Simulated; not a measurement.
## Geometry relaxation of Ti3Al (part 2 of 2)

The same run, continued: Ti3Al (Fm-3m, 4 atoms in the cell); DFT r2SCAN, scalar-relativistic, plane waves, PAW, spin-polarised; cutoff 500 eV, 12×12×12 k-mesh, Gaussian smearing of 0.1 eV, collinear spins. The structure derives from a Materials Project entry.

Geometry of the input (Å; fractional positions):
```
0.0000  3.2318  3.2318
3.2318  0.0000  3.2318
3.2318  3.2318  0.0000
Ti 0.7500  0.7500  0.7500
Ti 0.2500  0.2500  0.2500
Ti 0.0000  0.0000  0.0000
Al 0.5000  0.5000  0.5000
```

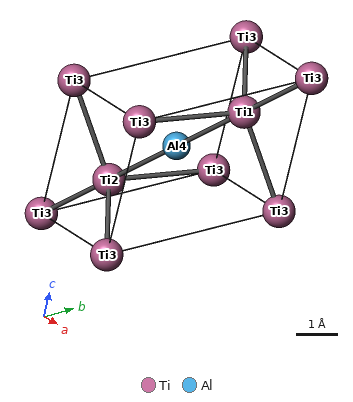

Figure 1. The geometry at step 2 of the log (ball-and-stick view of the cell of the calculation, seen slightly off an axis; atoms are numbered from 1 in the order of the input).

Log, continued:
```
SCF iter   1: F=—  HF=-8054.483306 eV  |F-HF|=—  |Δ(HF+E_count)|=         —  Δρ=1.31e-4 (↑1.31e-4 ↓6.72e-5)  dr2=2.40e-5  dr2_τ=8.08e-6  dr2_m=2.43e-6  M=2.444 μB ∫|m|=2.681 μB  β_m=1.00  ethr=8.00e-9  ⟨swp⟩=3.0  Hψ=21626  notcnv=0
eigensolver tolerance schedule calibrated: the retry pair's looser diagonalisation under-reported the residual by θ = 0.87 (0.16/decade); ethr = c·dr2/N_el runs at the constant in force after the calibration composes with the one it found (an armed cap, an earlier calibration), c = 4.1e-2
preconditioner: auto → none  [metal: Δε(μ)=0.005 eV  Ē_g=3.616 eV  σ=0.100 eV  W_gap=0.03  n_scr=8 (ndim 8)  ℏωp=17.5 eV  f_vac=0.000  D(μ)=3.39/eV (n_scr^D=26)]
SCF iter   2: F=—  HF=-8054.483354 eV  |F-HF|=—  |Δ(HF+E_count)|=   4.81e-5  Δρ=6.89e-5 (↑6.89e-5 ↓3.03e-5)  dr2=4.79e-6  dr2_τ=1.97e-7  dr2_m=6.67e-7  M=2.444 μB ∫|m|=2.681 μB  β_m=1.00  ethr=8.00e-9  ⟨swp⟩=3.0  Hψ=7108  notcnv=0  κ⁻¹=1.0e0(r=1)
SCF iter   3: F=—  HF=-8054.483371 eV  |F-HF|=—  |Δ(HF+E_count)|=   1.67e-5  Δρ=2.64e-5 (↑2.64e-5 ↓1.82e-5)  dr2=1.11e-6  dr2_τ=1.29e-8  dr2_m=2.41e-8  M=2.444 μB ∫|m|=2.681 μB  β_m=1.00  ethr=5.07e-9  ⟨swp⟩=2.9  Hψ=6269  notcnv=0  κ⁻¹=1.0e-2(r=2)
SCF iter   4: F=—  HF=-8054.483383 eV  |F-HF|=—  |Δ(HF+E_count)|=   1.19e-5  Δρ=8.53e-6 (↑8.48e-6 ↓8.53e-6)  dr2=1.27e-7  dr2_τ=2.32e-9  dr2_m=1.67e-9  M=2.444 μB ∫|m|=2.681 μB  β_m=1.00  ethr=1.18e-9  ⟨swp⟩=2.0  Hψ=5975  notcnv=0  κ⁻¹=1.1e-3(r=3)
SCF iter   5: F=—  HF=-8054.483389 eV  |F-HF|=—  |Δ(HF+E_count)|=   5.74e-6  Δρ=3.68e-6 (↑2.65e-6 ↓3.68e-6)  dr2=1.14e-8  dr2_τ=4.45e-10  dr2_m=1.45e-9  M=2.444 μB ∫|m|=2.681 μB  β_m=1.00  ethr=1.34e-10  ⟨swp⟩=2.0  Hψ=6440  notcnv=0  κ⁻¹=1.2e-4(r=4)
SCF iter   6: F=—  HF=-8054.483390 eV  |F-HF|=—  |Δ(HF+E_count)|=   1.11e-6  Δρ=2.80e-6 (↑2.50e-6 ↓2.80e-6)  dr2=8.86e-9  dr2_τ=2.48e-10  dr2_m=1.78e-9  M=2.444 μB ∫|m|=2.681 μB  β_m=1.00  ethr=1.21e-11  ⟨swp⟩=2.0  Hψ=6344  notcnv=0  κ⁻¹=3.7e-5(r=5)
SCF iter   7: F=—  HF=-8054.483390 eV  |F-HF|=—  |Δ(HF+E_count)|=   3.47e-7  Δρ=2.25e-6 (↑1.96e-6 ↓2.25e-6)  dr2=6.51e-9  dr2_τ=1.36e-10  dr2_m=1.09e-9  M=2.444 μB ∫|m|=2.681 μB  β_m=1.00  ethr=9.38e-12  ⟨swp⟩=2.5  Hψ=6277  notcnv=0  κ⁻¹=4.1e-6(r=6)
SCF iter   8: F=-8054.483390 eV  HF=-8054.483390 eV  |F-HF|=3.93e-9  |Δ(HF+E_count)|=   3.64e-7  Δρ=6.69e-7 (↑6.69e-7 ↓5.29e-7)  dr2=5.72e-10  dr2_τ=7.91e-12  dr2_m=7.58e-11  M=2.445 μB ∫|m|=2.681 μB  ethr=6.89e-12  ⟨swp⟩=1.1  Hψ=11114  notcnv=0
SCF 3 converged in 8 iterations: F = -8054.483390 eV  dr2 = 5.72e-10
relax step   3: F+E_penalty+E_count = -8054.48339038 eV  Δ(F+E_penalty+E_count) = +8.369e-7 eV  max|allowed force component| = 7.633e-17 eV/Å  Δτ_max = 0.0000 Å  P = -0.000 GPa  Ω = 67.419 Å³  energy of the carried Pulay correction = +4.168e-5 eV  (8 SCF iters, dr2 threshold 5.48e-8 eV, accepted)
Initial wavefunctions: pseudopotential atomic-orbital guess (no wavefunctions were taken with the density)
iter 1 solved again at ethr=8.53e-9 eV; its pass at ethr=3.10e-3 eV (dr2=3.33e-6 eV) is discarded
SCF iter   1: F=—  HF=-8054.483350 eV  |F-HF|=—  |Δ(HF+E_count)|=         —  Δρ=2.83e-5 (↑2.83e-5 ↓2.04e-5)  dr2=2.16e-6  dr2_τ=1.59e-8  dr2_m=4.44e-8  M=2.444 μB ∫|m|=2.681 μB  β_m=1.00  ethr=8.53e-9  ⟨swp⟩=3.7  Hψ=24548  notcnv=0
preconditioner: auto → none  [metal: Δε(μ)=0.001 eV  Ē_g=3.615 eV  σ=0.100 eV  W_gap=0.00  n_scr=8 (ndim 8)  ℏωp=17.5 eV  f_vac=0.000  D(μ)=3.38/eV (n_scr^D=26)]
SCF iter   2: F=—  HF=-8054.483361 eV  |F-HF|=—  |Δ(HF+E_count)|=   1.11e-5  Δρ=2.64e-5 (↑2.64e-5 ↓1.34e-5)  dr2=1.23e-6  dr2_τ=2.81e-8  dr2_m=6.69e-8  M=2.445 μB ∫|m|=2.682 μB  β_m=1.00  ethr=5.55e-9  ⟨swp⟩=2.8  Hψ=6164  notcnv=0  κ⁻¹=1.0e0(r=1)
SCF iter   3: F=—  HF=-8054.483361 eV  |F-HF|=—  |Δ(HF+E_count)|=   6.13e-7  Δρ=1.26e-5 (↑1.26e-5 ↓7.92e-6)  dr2=3.66e-7  dr2_τ=3.07e-9  dr2_m=9.45e-9  M=2.445 μB ∫|m|=2.682 μB  β_m=1.00  ethr=3.16e-9  ⟨swp⟩=2.1  Hψ=4423  notcnv=0  κ⁻¹=2.1e-3(r=2)
SCF iter   4: F=—  HF=-8054.483362 eV  |F-HF|=—  |Δ(HF+E_count)|=   2.81e-7  Δρ=6.32e-6 (↑6.32e-6 ↓4.19e-6)  dr2=9.98e-8  dr2_τ=6.82e-10  dr2_m=2.00e-9  M=2.445 μB ∫|m|=2.682 μB  β_m=1.00  ethr=9.40e-10  ⟨swp⟩=2.0  Hψ=4423  notcnv=0  κ⁻¹=1.2e-4(r=3)
SCF iter   5: F=—  HF=-8054.483362 eV  |F-HF|=—  |Δ(HF+E_count)|=   1.23e-7  Δρ=3.39e-6 (↑3.39e-6 ↓2.35e-6)  dr2=2.98e-8  dr2_τ=1.85e-10  dr2_m=5.67e-10  M=2.445 μB ∫|m|=2.682 μB  β_m=1.00  ethr=2.56e-10  ⟨swp⟩=2.0  Hψ=4403  notcnv=0  κ⁻¹=2.9e-6(r=4)
SCF iter   6: F=—  HF=-8054.483362 eV  |F-HF|=—  |Δ(HF+E_count)|=   6.30e-8  Δρ=2.22e-6 (↑2.22e-6 ↓1.55e-6)  dr2=1.28e-8  dr2_τ=8.26e-11  dr2_m=2.66e-10  M=2.445 μB ∫|m|=2.682 μB  β_m=1.00  ethr=7.64e-11  ⟨swp⟩=2.2  Hψ=4294  notcnv=0  κ⁻¹=7.3e-7(r=5)
SCF iter   7: F=—  HF=-8054.483362 eV  |F-HF|=—  |Δ(HF+E_count)|=   3.40e-8  Δρ=1.06e-6 (↑1.06e-6 ↓7.85e-7)  dr2=3.05e-9  dr2_τ=1.99e-11  dr2_m=6.64e-11  M=2.445 μB ∫|m|=2.681 μB  β_m=1.00  ethr=3.28e-11  ⟨swp⟩=2.0  Hψ=4589  notcnv=0  κ⁻¹=1.8e-7(r=6)
SCF iter   8: F=—  HF=-8054.483362 eV  |F-HF|=—  |Δ(HF+E_count)|=   7.09e-9  Δρ=6.02e-7 (↑6.02e-7 ↓4.56e-7)  dr2=9.85e-10  dr2_τ=6.57e-12  dr2_m=2.52e-11  M=2.445 μB ∫|m|=2.681 μB  β_m=1.00  ethr=7.83e-12  ⟨swp⟩=2.0  Hψ=4466  notcnv=0  κ⁻¹=1.2e-7(r=7)
SCF iter   9: F=—  HF=-8054.483362 eV  |F-HF|=—  |Δ(HF+E_count)|=   2.54e-9  Δρ=2.92e-7 (↑2.92e-7 ↓2.23e-7)  dr2=2.32e-10  dr2_τ=1.55e-12  dr2_m=6.13e-12  M=2.445 μB ∫|m|=2.681 μB  β_m=1.00  ethr=2.52e-12  ⟨swp⟩=2.0  Hψ=4611  notcnv=0  κ⁻¹=3.1e-8(r=8)
SCF iter  10: F=—  HF=-8054.483362 eV  |F-HF|=—  |Δ(HF+E_count)|=  7.19e-10  Δρ=8.26e-8 (↑8.26e-8 ↓5.53e-8)  dr2=1.73e-11  dr2_τ=1.12e-13  dr2_m=3.83e-13  M=2.445 μB ∫|m|=2.681 μB  β_m=1.00  ethr=1.00e-12  ⟨swp⟩=2.0  Hψ=4631  notcnv=0  κ⁻¹=4.4e-8(r=8)
SCF iter  11: F=-8054.483362 eV  HF=-8054.483362 eV  |F-HF|=8.19e-12  |Δ(HF+E_count)|=  4.91e-11  Δρ=2.00e-8 (↑1.13e-8 ↓2.00e-8)  dr2=2.09e-13  dr2_τ=8.04e-15  dr2_m=1.23e-13  M=2.445 μB ∫|m|=2.681 μB  ethr=1.00e-12  ⟨swp⟩=2.4  Hψ=10772  notcnv=0
SCF 4 converged in 11 iterations: F = -8054.483362 eV  dr2 = 2.09e-13
relax step   4: F+E_penalty+E_count = -8054.48336200 eV  Δ(F+E_penalty+E_count) = +2.839e-5 eV  max|allowed force component| = 9.252e-17 eV/Å  Δτ_max = 0.0000 Å  P = -0.001 GPa  Ω = 67.419 Å³  stress off target by 7.79e-4 GPa  SCF on the basis re-selected at this cell (its energy is not comparable with the rows above)  (11 SCF iters)
basis re-selected at this cell: Δ(F+E_penalty+E_count) = +2.839e-5 eV, ΔP = -0.000 GPa vs the last step (what re-selecting the basis moved, of the pressure what is left beyond the Pulay correction that the steps carried, after the strain that the cell walked since its last selection, with what the two solves' SCF thresholds leave and, on support functions, any second-order correction that the steps lacked; it is no measure of the basis error at this ecutwfc). This SCF's stress stands 7.79e-4 GPa from its target on what of the cell is left free (relax.cell.stress_tol is 5.00e-2 GPa) and its largest allowed force component is 9.25e-17 eV/Å (relax.f_tol is 5.00e-3 eV/Å): within both
SCF converged after 11 iterations
Stability not checked: this state was not tested for a lower state beside it, because the mixer in use, unlike msr1, does not test its closes by its own steps (another_mixer; see scf.mixing.algorithm and scf.lower_state_search)
Magnetization: 2.4447 μB (20.7223 up, 18.2777 down)
Absolute magnetization: 2.7195 μB (∫|ρ↑−ρ↓|, with the PAW one-centre terms)
Spin contamination: 0.2303 ħ² per cell (⟨S²⟩ above its minimum at these occupations)
Per-site moments (μB) at R_I (Å): [(0.2763919608232604, 1.1539999236157326), (0.2763919608232604, 1.1539999236157334), (1.3614452248440803, 1.1539999236157326), (-0.05597061389524278, 1.1539999236157334)]
Free energy (F): -8054.483362 eV
Harris-Foulkes:  -8054.483362 eV  (|F-HF|=8.19e-12)
Internal energy: -8054.466439 eV  (E = F + TS)
E sigma→0 (E₀):  -8054.474901 eV
Entropy (-TS):   -0.016923 eV (-4.231 meV/atom)
Fermi energy:    11.982162 eV
--- Per-component energies (eV) ---
  E_band       = -530.736426
  E_kinetic    = 842.451134
  E_local      = -2810.834912  (includes V_loc(G=0)·N_el)
  E_nonlocal   = 34.070082
  E_hartree    = 1175.817412
  E_xc         = -316.208860
  E_vxc        = -430.737437  (∫ρ·V_xc dr)
  E_paw        = -3645.081387  (= ΣΔE_a)
  E_vpaw       = -546.137840  (= ΣTr[D̂ρ^β])
  E_aug_tail   = 0.000264  (compensation charges beyond the density's cutoff)
  E_vtau       = 28.817457  (kinetic-family band-sum trace: ∫τ·v_τ [+ j·A + Jᵃ·Aᵃ] dr)
  E_ewald      = -3333.859694
  E_core_change = -0.820479  (= ΣΔE_core)
  E_smearing   = -0.016923  (= −TS)
  E_closure    = 0.000000  (closes the sum)
  Σ components = -8054.483362   (vs F -8054.483362, Δ=0.00e0)
--- Forces (eV/Å), atoms counted from 1 ---
  atom   1  Ti    -0.00000000     0.00000000     0.00000000
  atom   2  Ti     0.00000000    -0.00000000    -0.00000000
  atom   3  Ti     0.00000000    -0.00000000    -0.00000000
  atom   4  Al    -0.00000000     0.00000000     0.00000000
  max |Σ_I F_I| component: 1.85e-17 eV/Å
--- Stress (GPa, compression-positive) ---
       -0.000779      -0.000000      -0.000000
       -0.000000      -0.000779       0.000000
       -0.000000       0.000000      -0.000779
  P = ⅓ Tr σ = -0.0008 GPa (-0.008 kbar)
--- Band table (eV; the first three rows and the last of 144) ---
  k-point 0 ↑: bands = ["-47.2578", "-47.1371", "-47.0605", "-22.5731", "-22.5731", "-22.5731", "-22.4253", "-22.4253", "-22.4253", "-22.1641", "-22.1641", "-22.1641", "3.8357", "9.9759", "9.9759", "9.9759", "10.2035", "10.2035", "11.2272", "11.2272", "11.2272", "14.1685", "14.1685", "14.1685", "15.1098"]
  k-point 1 ↑: bands = ["-47.2550", "-47.1377", "-47.0627", "-22.5818", "-22.5792", "-22.5792", "-22.4199", "-22.4199", "-22.4096", "-22.1720", "-22.1635", "-22.1635", "3.9232", "9.8676", "9.9124", "9.9124", "10.3355", "10.3355", "11.1829", "11.2195", "11.2195", "14.0100", "14.0849", "14.0849", "15.0863"]
  k-point 2 ↑: bands = ["-47.2469", "-47.1395", "-47.0690", "-22.5966", "-22.5937", "-22.5937", "-22.4071", "-22.4071", "-22.3762", "-22.1927", "-22.1619", "-22.1619", "4.1806", "9.5592", "9.8550", "9.8550", "10.5824", "10.5824", "11.0448", "11.2073", "11.2073", "13.6873", "13.8619", "13.8619", "15.0340"]
  k-point 71 ↓: bands = ["-46.8642", "-46.8642", "-45.6562", "-22.2071", "-22.1555", "-22.1027", "-22.1027", "-21.9971", "-21.9969", "-20.8622", "-20.8622", "-20.8370", "6.6078", "8.9185", "8.9185", "10.0543", "11.2504", "11.8357", "11.8357", "13.0408", "13.1768", "13.1768", "13.3314", "14.0236", "15.1028"]
--- Relaxed structure (3 steps of the walk, 3 accepted, 1 SCFs on fresh bases) ---
  F+E_penalty+E_count = -8054.48336200 eV   max|allowed force component| = 9.252e-17 eV/Å   (the final SCF, on the basis selected at the relaxed cell)
  cell:  # Å, volume = 67.4192 Å³
    - [3.065184738538754e-35, 3.2303620196089757, 3.2303620196089757]
    - [3.2303620196089757, -9.553822561679232e-36, 3.2303620196089757]
    - [3.2303620196089757, 3.2303620196089757, -1.0748050381889137e-35]
  atoms:
    - { symbol: Ti, position: [0.7500000000000001, 0.7500000000000001, 0.7500000000000001] }
    - { symbol: Ti, position: [0.25000000000000006, 0.25000000000000006, 0.25000000000000006] }
    - { symbol: Ti, position: [-9.541354383471605e-35, 7.803211956392098e-35, 3.929249426394579e-35] }
    - { symbol: Al, position: [0.5000000000000001, 0.5000000000000001, 0.5000000000000001] }
--- Löwdin populations: 4 sites ---
  site symbol       q [e]    m [muB]
     0     Ti     11.5075     0.3349
     1     Ti     11.5075     0.3349
     2     Ti     11.6510     1.7401
     3     Al      3.9595    -0.0805
  spilling = 0.009602 (of n_electrons = 39.000000)
```

File populations.tsv:
```
# site	symbol	l	j	q_up	q_dn
# orbitals = lowdin
# n_electrons = 39.000000
# spilling = 0.009602
0	Ti	0_3S	-	0.945155	0.945091
0	Ti	0_4S	-	0.347645	0.321398
0	Ti	1_3P	-	2.995421	2.991890
0	Ti	2_3D	-	1.633005	1.327898
1	Ti	0_3S	-	0.945155	0.945091
1	Ti	0_4S	-	0.347645	0.321398
1	Ti	1_3P	-	2.995421	2.991890
1	Ti	2_3D	-	1.633005	1.327898
2	Ti	0_3S	-	0.951989	0.953666
2	Ti	0_4S	-	0.427403	0.374848
2	Ti	1_3P	-	2.993286	2.990574
2	Ti	2_3D	-	2.322886	0.636369
3	Al	0_3S	-	0.521839	0.536118
3	Al	1_3P	-	1.417650	1.483890
```

Trajectory as extended XYZ (Å, eV, eV/Å), 4 frames, from step=1 to step=4:
```
4
Lattice="0.0000 3.2318 3.2318 3.2318 0.0000 3.2318 3.2318 3.2318 0.0000" Properties=species:S:1:pos:R:3:forces:R:3 step=1 energy=-8054.48331 pressure_GPa=-0.15
Ti    4.8477    4.8477    4.8477    0.0000   0.0000   0.0000
Ti    1.6159    1.6159    1.6159    0.0000   0.0000   0.0000
Ti    0.0000    0.0000    0.0000    0.0000   0.0000   0.0000
Al    3.2318    3.2318    3.2318    0.0000   0.0000   0.0000
4
Lattice="0.0000 3.2290 3.2290 3.2290 0.0000 3.2290 3.2290 3.2290 0.0000" Properties=species:S:1:pos:R:3:forces:R:3 step=2 energy=-8054.48339 pressure_GPa=0.15
Ti    4.8435    4.8435    4.8435    0.0000   0.0000   0.0000
Ti    1.6145    1.6145    1.6145    0.0000   0.0000   0.0000
Ti    0.0000    0.0000    0.0000    0.0000   0.0000   0.0000
Al    3.2290    3.2290    3.2290    0.0000   0.0000   0.0000
4
Lattice="0.0000 3.2304 3.2304 3.2304 0.0000 3.2304 3.2304 3.2304 0.0000" Properties=species:S:1:pos:R:3:forces:R:3 step=3 energy=-8054.48339 pressure_GPa=-0.00
Ti    4.8455    4.8455    4.8455    0.0000   0.0000   0.0000
Ti    1.6152    1.6152    1.6152    0.0000   0.0000   0.0000
Ti    0.0000    0.0000    0.0000    0.0000   0.0000   0.0000
Al    3.2304    3.2304    3.2304    0.0000   0.0000   0.0000
4
Lattice="0.0000 3.2304 3.2304 3.2304 0.0000 3.2304 3.2304 3.2304 0.0000" Properties=species:S:1:pos:R:3:forces:R:3 step=4 energy=-8054.48336 pressure_GPa=-0.00
Ti    4.8455    4.8455    4.8455    0.0000   0.0000   0.0000
Ti    1.6152    1.6152    1.6152    0.0000   0.0000   0.0000
Ti    0.0000    0.0000    0.0000    0.0000   0.0000   0.0000
Al    3.2304    3.2304    3.2304    0.0000   0.0000   0.0000
```

Key numbers:

```tsv
quantity	value
outcome	converged
space group (tolerance 0.01 Å)	Fm-3m (225)
electrons treated	39
free energy	−8054.4834 eV
Fermi energy	11.982 eV
gap on the k-point mesh	none (metallic)
net moment of the cell	2.44 μB
integrated absolute moment	2.72 μB
pressure	0.00 GPa
final volume	67.42 Å³
largest force (length of the vector) at the end	under 0.001 eV/Å
final cell	a = 4.568 Å, b = 4.568 Å, c = 4.568 Å, α = 60.00°, β = 60.00°, γ = 60.00°
hardware	1 thread of AMD EPYC (Zen 3), 189 GiB of memory available, shared host
wall time	8.1 min
peak memory	0.79 GiB
```

The electronic state found may not be the lowest one.
